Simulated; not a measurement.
**Energy of YGe2 along an even scaling of the cell**

System: YGe2 (I4₁/amd, 6 atoms in the cell).
Method: Kohn-Sham DFT of a periodic cell, PBE, built-in PAW, no spin polarisation.

The 6 runs differ only in the geometry, by an even scaling of the cell at fixed fractional positions. The structure derives from a Materials Project entry.

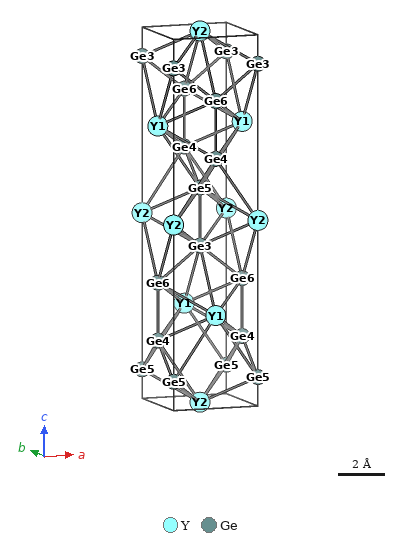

Figure 1. The structure of run 4 (ball-and-stick view of the cell 2 times as large as that of the calculation, set on its symmetry axes, seen slightly off an axis; atoms are numbered from 1 in the order of the input).

## Input of run 4
```yaml
crystal:
  lattice:
    - [-1.997516, 1.997516, 8.326114]
    - [1.997516, -1.997516, 8.326114]
    - [1.997516, 1.997516, -8.326114]
  atoms:
    - { symbol: "Y", position: [0.25, 0.75, 0.5] }
    - { symbol: "Y", position: [0.5, 0.5, 0.0] }
    - { symbol: Ge, position: [0.922014, 0.922014, 0.0] }
    - { symbol: Ge, position: [0.672014, 0.172014, 0.5] }
    - { symbol: Ge, position: [0.077986, 0.077986, 0.0] }
    - { symbol: Ge, position: [0.827986, 0.327986, 0.5] }
hamiltonian:
  xc: pbe
  pseudopotentials: { kind: paw }
kpoints:
  mp_grid: { grid: [9, 9, 9] }
scf:
  occupations: { method: fermi_dirac, width: 0.05 }
output:
  forces: true
  stress: true
  eigenvalues: true
```

Command:
```bash
dft run input.yaml --threads 2 --pin off --max-ram 5120MiB --backend cpu --events-out ev --progress --plain --runs-dir out
```

Run 5 differs from it as follows:
```diff
-    - [-1.997516, 1.997516, 8.326114]
-    - [1.997516, -1.997516, 8.326114]
-    - [1.997516, 1.997516, -8.326114]
+    - [-2.0107449683, 2.0107449683, 8.3812554348]
+    - [2.0107449683, -2.0107449683, 8.3812554348]
+    - [2.0107449683, 2.0107449683, -8.3812554348]
```

## Results, with one run withheld

```csv
run,volume per atom (Å³),"free energy per atom, from the lowest run given (meV)",pressure (GPa)
1,20.819,17.18,4.63
2,21.262,6.90,2.83
3,21.705,1.34,1.22
4,22.148,0.00,−0.23
5,22.591,?,?
6,23.034,8.34,−2.71
```

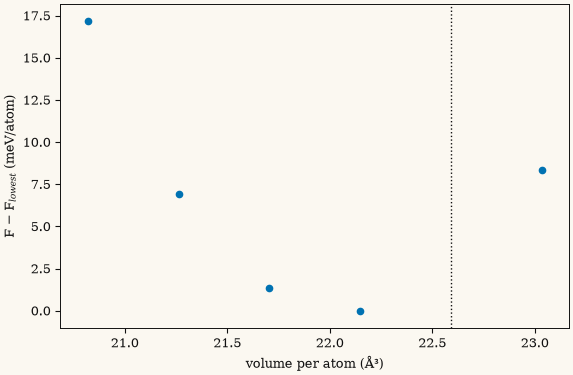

Figure 2. Free energy per atom of the runs given; the dotted line marks run 5.

Estimate the energy of run 5 from the others.

A cubic polynomial in V^(−2/3) (the Birch–Murnaghan form), fitted to the 5 runs given, misses them by under 0.01 meV per atom. With x = V^(−2/3) − 0.12825 Å⁻², it reads F = 0.86991 + 1571.1 x + 6.7138e+05 x² + 9.2125e+05 x³ (meV per atom). At run 5 it gives 2.46 meV per atom, and the run itself gives 2.46. The slope of the fit gives a pressure −dF/dV of −1.53 GPa there, and the run prints −1.53 GPa. The fit has its minimum at 22.075 Å³ per atom, where V d²F/dV² gives 69.6 GPa. Cell shape and fractional positions are held, so this is the stiffness under even scaling; the relaxed bulk modulus wasn't computed.

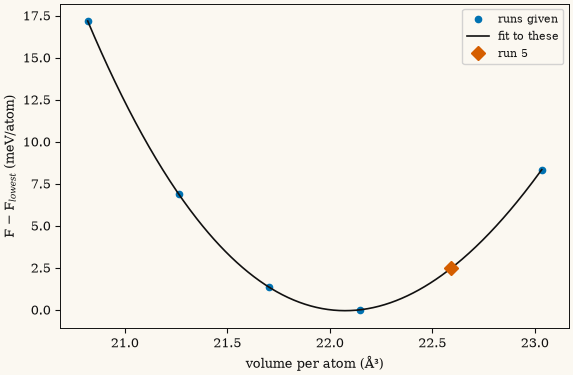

Figure 3. The fit and the withheld run.

## Output, shortened to warnings, some set-up lines, iterations and results (run 5)
```
Basis set: ecut = 420 eV, 2641 PW (Γ), FFT grids on a1+a3, a2+a3, a3, exchange–correlation on 54×54×120 points (8 copies of the dense FFT grid, shifted against one another)
Symmetry: 16 space group operations
k-points: 75 of 729
Initial density: superposition of atomic densities (neutral atoms: chi_scale 0, normalization atom), corrected by the library's trained network
[...]
SCF iter   1: F=—  HF=-24880.492275 eV  |F-HF|=—  |Δ(HF+E_count)|=         —  Δρ=1.92e-3  dr2=6.71e-3  ethr=1.77e-3  ⟨swp⟩=6.3  Hψ=13607  notcnv=0  defer=1
SCF iter   2: F=—  HF=-24880.490499 eV  |F-HF|=—  |Δ(HF+E_count)|=   1.78e-3  Δρ=1.27e-3  dr2=3.26e-3  ethr=8.60e-6  ⟨swp⟩=1.5  Hψ=4402  notcnv=0  defer=23
SCF iter   3: F=—  HF=-24880.490156 eV  |F-HF|=—  |Δ(HF+E_count)|=   3.42e-4  Δρ=3.88e-4  dr2=1.78e-4  ethr=4.18e-6  ⟨swp⟩=3.0  Hψ=6332  notcnv=0  defer=23
SCF iter   4: F=—  HF=-24880.490010 eV  |F-HF|=—  |Δ(HF+E_count)|=   1.46e-4  Δρ=2.01e-4  dr2=4.37e-5  ethr=2.28e-7  ⟨swp⟩=2.0  Hψ=6154  notcnv=0  defer=23
SCF iter   5: F=—  HF=-24880.490047 eV  |F-HF|=—  |Δ(HF+E_count)|=   3.72e-5  Δρ=6.43e-5  dr2=4.97e-6  ethr=5.60e-8  ⟨swp⟩=2.0  Hψ=6180  notcnv=0  defer=23
SCF iter   6: F=—  HF=-24880.490045 eV  |F-HF|=—  |Δ(HF+E_count)|=   1.88e-6  Δρ=2.57e-5  dr2=7.03e-7  ethr=6.37e-9  ⟨swp⟩=2.0  Hψ=6163  notcnv=0  defer=23
SCF iter   7: F=-24880.490045 eV  HF=-24880.490045 eV  |F-HF|=2.45e-8  |Δ(HF+E_count)|=   1.77e-7  Δρ=5.53e-6  dr2=3.97e-8  ethr=1.28e-10  ⟨swp⟩=6.0  Hψ=14254  notcnv=0
SCF 1 converged in 7 iterations: F = -24880.490045 eV  dr2 = 3.97e-8
SCF converged after 7 iterations
Free energy (F): -24880.490045 eV
Harris-Foulkes:  -24880.490045 eV  (|F-HF|=2.45e-8)
Internal energy: -24880.471812 eV  (E = F + TS)
E sigma→0 (E₀):  -24880.480928 eV
Entropy (-TS):   -0.018233 eV (-3.039 meV/atom)
Fermi energy:    10.803792 eV
--- Per-component energies (eV) ---
  E_band       = -684.270314
  E_kinetic    = 1054.183949
  E_local      = -10599.538358  (includes V_loc(G=0)·N_el)
  E_nonlocal   = 1767.817932
  E_hartree    = 4549.923214
  E_xc         = -650.824185
  E_vxc        = -659.031347  (∫ρ·V_xc dr)
  E_paw        = -13724.275308  (= ΣΔE_a)
  E_vpaw       = -1347.558285  (= ΣTr[D̂ρ^β])
  E_aug_tail   = 0.001241  (compensation charges beyond the density's cutoff)
  E_ewald      = -7277.760296
  E_smearing   = -0.018233  (= −TS)
  E_closure    = -0.000000  (closes the sum)
  Σ components = -24880.490045   (vs F -24880.490045, Δ=0.00e0)
--- Forces (eV/Å), atoms counted from 1 ---
  atom   1  Y      0.00000000     0.00000000     0.00000000
  atom   2  Y      0.00000000     0.00000000     0.00000000
  atom   3  Ge     0.00000000    -0.00000000     0.05184429
  atom   4  Ge     0.00000000     0.00000000     0.05184429
  atom   5  Ge     0.00000000     0.00000000    -0.05184429
  atom   6  Ge    -0.00000000    -0.00000000    -0.05184429
  max |Σ_I F_I| component: 2.08e-17 eV/Å
--- Stress (GPa, compression-positive) ---
       -1.811697       0.000000      -0.000000
        0.000000      -1.811697      -0.000000
       -0.000000       0.000000      -0.965153
  P = ⅓ Tr σ = -1.5295 GPa (-15.295 kbar)
```

Cost: 6 timed runs behind this (PBE single point; inputs of 6 atoms) took 9.9 to 11 s of wall time each (median 10 s), on 2 threads of Arm Neoverse V2. The hosts were shared with other jobs. The program was a development build.
